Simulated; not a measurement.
**Run report: Ca8H7I8, geometry relaxation (part 3 of 3)**

The same run, continued: Ca8H7I8 (defect cell, 23 atoms in the cell); DFT PBEsol, scalar-relativistic, plane waves, PAW, no spin polarisation; cutoff 420 eV, 4×4×2 k-mesh, Gaussian smearing of 0.05 eV. The structure derives from an entry of the Crystallography Open Database. It belongs to a series of runs on one base structure; here: atom 13 (H) set half-way to the vacancy, atoms relaxed in the symmetry of that start.

Geometry of the input (Å; fractional positions):
```
0.0000  7.9406  0.0000
7.9406  0.0000  0.0000
0.0000  0.0000  -8.7787
Ca 0.2500  0.0000  0.8641
Ca 0.7500  0.0000  0.8641
Ca 0.2500  0.5000  0.8641
Ca 0.7500  0.5000  0.8641
Ca 0.5000  0.2500  0.1359
Ca 0.0000  0.2500  0.1359
Ca 0.5000  0.7500  0.1359
Ca 0.0000  0.7500  0.1359
H  0.5000  0.5000  0.0000
H  0.0000  0.0000  0.0000
H  0.5000  0.0000  0.0000
H  0.2500  0.2500  1.0000
H  0.8750  0.3750  1.0000
H  0.2500  0.7500  1.0000
H  0.7500  0.7500  1.0000
I  0.2500  0.0000  0.3126
I  0.7500  0.0000  0.3126
I  0.2500  0.5000  0.3126
I  0.7500  0.5000  0.3126
I  0.5000  0.2500  0.6874
I  0.0000  0.2500  0.6874
I  0.5000  0.7500  0.6874
I  0.0000  0.7500  0.6874
```

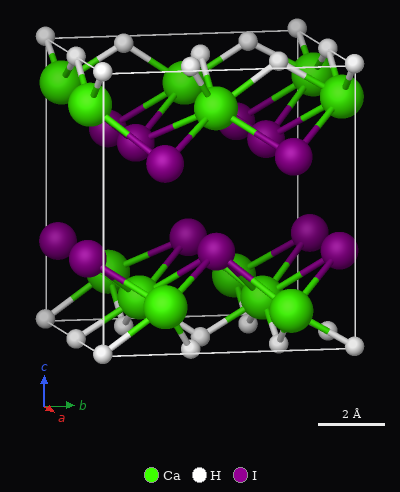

Figure 1. The geometry at step 3 of the log (ball-and-stick view of the cell of the calculation, seen slightly off an axis).

## Log, continued
```
  k-point 2: bands = ["-38.0952", "-38.0952", "-38.0952", "-38.0951", "-38.0898", "-38.0898", "-38.0898", "-38.0897", "-38.0869", "-38.0869", "-38.0868", "-38.0867", "-38.0853", "-38.0853", "-38.0853", "-38.0853", "-38.0827", "-38.0827", "-38.0827", "-38.0827", "-38.0563", "-38.0563", "-38.0510", "-38.0510", "-38.0478", "-38.0478", "-38.0467", "-38.0465", "-38.0437", "-38.0437", "-37.8796", "-37.8795", "-37.8759", "-37.8759", "-37.8604", "-37.8604", "-37.8592", "-37.8591", "-37.8531", "-37.8530", "-33.6755", "-33.6725", "-33.6686", "-33.6662", "-33.5691", "-33.5635", "-33.2307", "-33.2290", "-14.8521", "-14.8480", "-14.8459", "-14.8250", "-14.8001", "-14.7994", "-14.7911", "-14.7868", "-14.7746", "-14.7518", "-14.7429", "-14.7385", "-14.7110", "-14.6934", "-14.6715", "-14.6551", "-14.6468", "-14.6325", "-14.3879", "-14.3871", "-14.3797", "-14.3787", "-14.3511", "-14.3142", "-6.2435", "-5.9762", "-5.9123", "-5.8198", "-5.7319", "-5.7053", "-5.5142", "-5.5031", "1.6823", "2.2985", "2.3900", "2.4550", "2.5695", "2.8450", "2.8537", "3.0006", "3.4033", "3.4096", "3.4244", "3.4684", "3.8177", "3.9006", "4.0163", "4.0876", "4.2547", "4.4060", "4.5981", "4.6212", "4.8055", "4.8076", "4.9504", "4.9530", "5.0326", "5.0613", "5.0958", "5.1470", "5.1784", "5.3154", "5.5178", "8.3713", "9.0381", "9.1263", "9.2609", "9.3419", "9.4286", "9.4725", "9.5013", "9.6304", "9.9290", "10.0494", "10.2441", "10.3235", "10.4130", "10.5836", "10.8027", "10.8293", "10.9303", "10.9669", "11.0538", "11.0580", "11.1898", "11.2412", "11.3629"]
  k-point 13: bands = ["-38.0952", "-38.0952", "-38.0952", "-38.0952", "-38.0898", "-38.0898", "-38.0898", "-38.0897", "-38.0869", "-38.0868", "-38.0868", "-38.0867", "-38.0853", "-38.0853", "-38.0853", "-38.0852", "-38.0827", "-38.0827", "-38.0827", "-38.0827", "-38.0563", "-38.0563", "-38.0510", "-38.0510", "-38.0478", "-38.0478", "-38.0467", "-38.0465", "-38.0437", "-38.0437", "-37.8796", "-37.8795", "-37.8759", "-37.8759", "-37.8604", "-37.8604", "-37.8592", "-37.8591", "-37.8531", "-37.8530", "-33.6754", "-33.6715", "-33.6699", "-33.6658", "-33.5694", "-33.5633", "-33.2307", "-33.2290", "-14.8458", "-14.8437", "-14.8397", "-14.8105", "-14.7995", "-14.7944", "-14.7764", "-14.7753", "-14.7668", "-14.7649", "-14.7458", "-14.7328", "-14.7283", "-14.6982", "-14.6800", "-14.6672", "-14.6503", "-14.6380", "-14.3892", "-14.3874", "-14.3847", "-14.3805", "-14.3551", "-14.3143", "-5.9657", "-5.9348", "-5.8973", "-5.8215", "-5.8139", "-5.8065", "-5.6652", "-5.5804", "2.2561", "2.2973", "2.4659", "2.8147", "3.2336", "3.3095", "3.3298", "3.4468", "3.5244", "3.6351", "3.6523", "3.6595", "3.6678", "3.8405", "3.9071", "3.9279", "3.9937", "4.0063", "4.0492", "4.0840", "4.1119", "4.1840", "4.2364", "4.3189", "4.6441", "4.7009", "4.7918", "5.1353", "5.1894", "5.1934", "5.5703", "8.6644", "9.2817", "9.4236", "9.4970", "9.5566", "10.0554", "10.1150", "10.1310", "10.2155", "10.2778", "10.3277", "10.3375", "10.3962", "10.4080", "10.4604", "10.6912", "10.7021", "10.7072", "10.9537", "10.9728", "11.0338", "11.0554", "11.0934", "11.1386"]
--- Relaxed structure (5 steps of the walk, 5 accepted, 0 SCFs on fresh bases) ---
  F+E_penalty+E_count = -73942.93276714 eV   max|allowed force component| = 1.373e-2 eV/Å
  atoms:
    - { symbol: Ca, position: [0.24753347387554145, 0.0024665261244585252, 0.8695796643719292] }
    - { symbol: Ca, position: [0.7549137928989836, 6.766135295806026e-5, 0.860099990880057] }
    - { symbol: Ca, position: [0.24993233864704195, 0.4950862071010162, 0.860099990880057] }
    - { symbol: Ca, position: [0.7420037782989606, 0.5079962217010394, 0.8355051011174777] }
    - { symbol: Ca, position: [0.500067661352958, 0.2549137928989838, 0.13990000911994316] }
    - { symbol: Ca, position: [0.007996221701039415, 0.24200377829896055, 0.1644948988825225] }
    - { symbol: Ca, position: [0.5024665261244584, 0.7475334738755415, 0.13042033562807084] }
    - { symbol: Ca, position: [-0.004913792898983752, 0.7499323386470419, 0.13990000911994316] }
    - { symbol: H, position: [0.5010661438212536, 0.4985186009893532, -0.0052274787446220635] }
    - { symbol: H, position: [-0.0014813990106468007, 0.0010661438212535193, 0.005227478744622064] }
    - { symbol: H, position: [0.5047047560263872, 0.004704756026387293, 9.450765508829868e-20] }
    - { symbol: H, position: [0.2489338561787465, 0.2514813990106468, 1.0052274787446223] }
    - { symbol: H, position: [0.875, 0.375, 1.0000000000000002] }
    - { symbol: H, position: [0.24529524397361271, 0.7452952439736128, 1.0000000000000002] }
    - { symbol: H, position: [0.7514813990106468, 0.7489338561787465, 0.9947725212553781] }
    - { symbol: I, position: [0.25817946501895395, -0.008179465018954002, 0.31547213538782687] }
    - { symbol: I, position: [0.7471325046559193, -0.0003814119477793066, 0.3134287309041692] }
    - { symbol: I, position: [0.2503814119477793, 0.5028674953440806, 0.3134287309041692] }
    - { symbol: I, position: [0.7453342213635743, 0.5046657786364257, 0.32631800630814406] }
    - { symbol: I, position: [0.49961858805222065, 0.24713250465591935, 0.686571269095831] }
    - { symbol: I, position: [0.0046657786364256775, 0.2453342213635743, 0.673681993691856] }
    - { symbol: I, position: [0.49182053498104605, 0.758179465018954, 0.6845278646121733] }
    - { symbol: I, position: [0.0028674953440806167, 0.7503814119477793, 0.686571269095831] }
```

## Trajectory as extended XYZ (Å, eV, eV/Å), 5 frames, from step=1 to step=5
```
23
Lattice="0.0000 7.9406 0.0000 7.9406 0.0000 0.0000 0.0000 0.0000 -8.7787" Properties=species:S:1:pos:R:3:forces:R:3 step=1 energy=-73942.48978
Ca    0.0000    1.9851   -7.5859    0.0209  -0.0209   0.0303
Ca    0.0000    5.9554   -7.5859   -0.2319   0.0608   0.1624
Ca    3.9703    1.9851   -7.5859   -0.0608   0.2319   0.1624
Ca    3.9703    5.9554   -7.5859    0.9223  -0.9223   1.2909
Ca    1.9851    3.9703   -1.1928    0.0608  -0.2319  -0.1624
Ca    1.9851    0.0000   -1.1928   -0.9223   0.9223  -1.2909
Ca    5.9554    3.9703   -1.1928   -0.0209   0.0209  -0.0303
Ca    5.9554    0.0000   -1.1928    0.2319  -0.0608  -0.1624
H     3.9703    3.9703    0.0000   -0.0520  -0.0338  -0.0209
H     0.0000    0.0000    0.0000   -0.0338  -0.0520   0.0209
H     0.0000    3.9703    0.0000    0.0559   0.0559   0.0000
H     1.9851    1.9851   -8.7787    0.0520   0.0338   0.0209
H     2.9777    6.9480   -8.7787    0.0000   0.0000   0.0000
H     5.9554    1.9851   -8.7787   -0.0559  -0.0559   0.0000
H     5.9554    5.9554   -8.7787    0.0338   0.0520  -0.0209
I     0.0000    1.9851   -2.7446   -0.0594   0.0594   0.0046
I     0.0000    5.9554   -2.7446    0.0566  -0.0045   0.1219
I     3.9703    1.9851   -2.7446    0.0045  -0.0566   0.1219
I     3.9703    5.9554   -2.7446    0.0567  -0.0567  -0.1147
I     1.9851    3.9703   -6.0341   -0.0045   0.0566  -0.1219
I     1.9851    0.0000   -6.0341   -0.0567   0.0567   0.1147
I     5.9554    3.9703   -6.0341    0.0594  -0.0594  -0.0046
I     5.9554    0.0000   -6.0341   -0.0566   0.0045  -0.1219
23
Lattice="0.0000 7.9406 0.0000 7.9406 0.0000 0.0000 0.0000 0.0000 -8.7787" Properties=species:S:1:pos:R:3:forces:R:3 step=2 energy=-73942.86412
Ca    0.0051    1.9800   -7.5851    0.0407  -0.0407  -0.0183
Ca   -0.0420    5.9669   -7.5523    0.1412   0.0682  -0.0135
Ca    3.9588    2.0271   -7.5523   -0.0682  -0.1412  -0.0135
Ca    4.0588    5.8669   -7.4365   -0.0918   0.0918   0.1103
Ca    1.9966    3.9283   -1.2263    0.0682   0.1412   0.0135
Ca    1.8966    0.0885   -1.3422    0.0918  -0.0918  -0.1103
Ca    5.9503    3.9754   -1.1935   -0.0407   0.0407   0.0183
Ca    5.9974   -0.0114   -1.2263   -0.1412  -0.0682   0.0135
H     3.9609    3.9655   -0.0034    0.0202  -0.0129   0.0385
H    -0.0048   -0.0094    0.0034   -0.0129   0.0202  -0.0385
H     0.0129    3.9832    0.0000    0.0084   0.0084   0.0000
H     1.9945    1.9899   -8.7753   -0.0202   0.0129  -0.0385
H     2.9777    6.9480   -8.7787    0.0000   0.0000   0.0000
H     5.9425    1.9722   -8.7787   -0.0084  -0.0084   0.0000
H     5.9602    5.9648   -8.7821    0.0129  -0.0202   0.0385
I    -0.0268    2.0119   -2.7642   -0.1101   0.1101  -0.1370
I     0.0087    5.9441   -2.7343    0.0043  -0.0326  -0.0302
I     3.9816    1.9765   -2.7343    0.0326  -0.0043  -0.0302
I     3.9752    5.9505   -2.7634    0.0659  -0.0659  -0.1668
I     1.9738    3.9790   -6.0443   -0.0326   0.0043   0.0302
I     1.9802    0.0049   -6.0152   -0.0659   0.0659   0.1668
I     5.9822    3.9435   -6.0144    0.1101  -0.1101   0.1370
I     5.9467    0.0113   -6.0443   -0.0043   0.0326   0.0302
23
Lattice="0.0000 7.9406 0.0000 7.9406 0.0000 0.0000 0.0000 0.0000 -8.7787" Properties=species:S:1:pos:R:3:forces:R:3 step=3 energy=-73942.87089
Ca    0.0433    1.9418   -7.6791   -0.1710   0.1710   0.0159
Ca    0.0174    6.0080   -7.5535   -0.0862  -0.1022   0.0074
Ca    3.9177    1.9678   -7.5535    0.1022   0.0862   0.0074
Ca    4.0096    5.9161   -7.3030    0.1838  -0.1838   0.0660
Ca    2.0377    3.9877   -1.2251   -0.1022  -0.0862  -0.0074
Ca    1.9458    0.0393   -1.4756   -0.1838   0.1838  -0.0660
Ca    5.9121    4.0136   -1.0996    0.1710  -0.1710  -0.0159
Ca    5.9380   -0.0525   -1.2251    0.0862   0.1022  -0.0074
H     3.9670    3.9491    0.0667   -0.0765   0.1083   0.0142
H    -0.0212   -0.0032   -0.0667    0.1083  -0.0765  -0.0142
H     0.0325    4.0027    0.0000    0.0420   0.0420   0.0000
H     1.9884    2.0063   -8.8454    0.0765  -0.1083  -0.0142
H     2.9777    6.9480   -8.7787    0.0000   0.0000   0.0000
H     5.9230    1.9527   -8.7787   -0.0420  -0.0420   0.0000
H     5.9766    5.9587   -8.7119   -0.1083   0.0765   0.0142
I    -0.1011    2.0862   -2.7802    0.1689  -0.1689   0.1130
I    -0.0310    5.9004   -2.7556    0.1040   0.1482   0.0159
I     4.0253    2.0161   -2.7556   -0.1482  -0.1040   0.0159
I     4.0232    5.9025   -2.8486   -0.0709   0.0709  -0.0775
I     1.9301    3.9393   -6.0231    0.1482   0.1040  -0.0159
I     1.9322    0.0529   -5.9301    0.0709  -0.0709   0.0775
I     6.0565    3.8692   -5.9985   -0.1689   0.1689  -0.1130
I     5.9864    0.0550   -6.0231   -0.1040  -0.1482  -0.0159
23
Lattice="0.0000 7.9406 0.0000 7.9406 0.0000 0.0000 0.0000 0.0000 -8.7787" Properties=species:S:1:pos:R:3:forces:R:3 step=4 energy=-73942.93061
Ca    0.0159    1.9692   -7.6444    0.0326  -0.0326   0.0328
Ca   -0.0046    5.9922   -7.5569    0.0307   0.0265   0.0291
Ca    3.9335    1.9897   -7.5569   -0.0265  -0.0307   0.0291
Ca    4.0287    5.8970   -7.3276    0.0090  -0.0090  -0.0138
Ca    2.0219    3.9657   -1.2217    0.0265   0.0307  -0.0291
Ca    1.9267    0.0584   -1.4511   -0.0090   0.0090   0.0138
Ca    5.9395    3.9862   -1.1342   -0.0326   0.0326  -0.0328
Ca    5.9600   -0.0368   -1.2217   -0.0307  -0.0265  -0.0291
H     3.9574    3.9878    0.0437   -0.0014  -0.0163   0.0075
H     0.0175   -0.0128   -0.0437   -0.0163  -0.0014  -0.0075
H     0.0427    4.0130    0.0000   -0.0191  -0.0191   0.0000
H     1.9980    1.9677   -8.8223    0.0014   0.0163  -0.0075
H     2.9777    6.9480   -8.7787    0.0000   0.0000   0.0000
H     5.9127    1.9424   -8.7787    0.0191   0.0191   0.0000
H     5.9379    5.9683   -8.7350    0.0163   0.0014   0.0075
I    -0.0648    2.0499   -2.7674    0.0020  -0.0020   0.0054
I    -0.0044    5.9319   -2.7498    0.0022  -0.0079   0.0012
I     3.9938    1.9895   -2.7498    0.0079  -0.0022   0.0012
I     4.0092    5.9165   -2.8711    0.0046  -0.0046   0.0248
I     1.9616    3.9659   -6.0289   -0.0079   0.0022  -0.0012
I     1.9463    0.0389   -5.9076   -0.0046   0.0046  -0.0248
I     6.0202    3.9055   -6.0113   -0.0020   0.0020  -0.0054
I     5.9598    0.0235   -6.0289   -0.0022   0.0079  -0.0012
23
Lattice="0.0000 7.9406 0.0000 7.9406 0.0000 0.0000 0.0000 0.0000 -8.7787" Properties=species:S:1:pos:R:3:forces:R:3 step=5 energy=-73942.93277
Ca    0.0196    1.9656   -7.6337   -0.0030   0.0030  -0.0137
Ca    0.0005    5.9944   -7.5505    0.0018  -0.0006  -0.0027
Ca    3.9313    1.9846   -7.5505    0.0006  -0.0018  -0.0027
Ca    4.0338    5.8919   -7.3346    0.0073  -0.0073  -0.0056
Ca    2.0242    3.9708   -1.2281   -0.0006   0.0018   0.0027
Ca    1.9216    0.0635   -1.4440   -0.0073   0.0073   0.0056
Ca    5.9358    3.9899   -1.1449    0.0030  -0.0030   0.0137
Ca    5.9549   -0.0390   -1.2281   -0.0018   0.0006   0.0027
H     3.9585    3.9787    0.0459   -0.0039   0.0013  -0.0038
H     0.0085   -0.0118   -0.0459    0.0013  -0.0039   0.0038
H     0.0374    4.0076    0.0000   -0.0015  -0.0015   0.0000
H     1.9969    1.9767   -8.8245    0.0039  -0.0013   0.0038
H     2.9777    6.9480   -8.7787    0.0000   0.0000   0.0000
H     5.9181    1.9478   -8.7787    0.0015   0.0015   0.0000
H     5.9470    5.9672   -8.7328   -0.0013   0.0039  -0.0038
I    -0.0649    2.0501   -2.7694    0.0016  -0.0016  -0.0050
I    -0.0030    5.9327   -2.7515    0.0024   0.0005  -0.0058
I     3.9931    1.9882   -2.7515   -0.0005  -0.0024  -0.0058
I     4.0073    5.9184   -2.8646    0.0019  -0.0019   0.0009
I     1.9624    3.9673   -6.0272    0.0005   0.0024   0.0058
I     1.9481    0.0370   -5.9140   -0.0019   0.0019  -0.0009
I     6.0204    3.9053   -6.0092   -0.0016   0.0016   0.0050
I     5.9585    0.0228   -6.0272   -0.0024  -0.0005   0.0058
```

## Key numbers

```tsv
quantity	value
outcome	converged
electrons treated	223
free energy	−73942.9328 eV
Fermi energy	8.427 eV
gap on the k-point mesh	none (metallic)
pressure	0.14 GPa
final volume	553.52 Å³
largest force (length of the vector) at the end	0.014 eV/Å
hardware	4 threads of Arm Neoverse V1, 24 GiB of memory available, shared host
wall time	2.7 min (CPU time 11 min)
peak memory	2.1 GiB
```

## Remarks

Warnings of the run: the SCF threshold is looser than advised for the printed stress. The cell holds an odd number of electrons but the run has no spin polarisation.
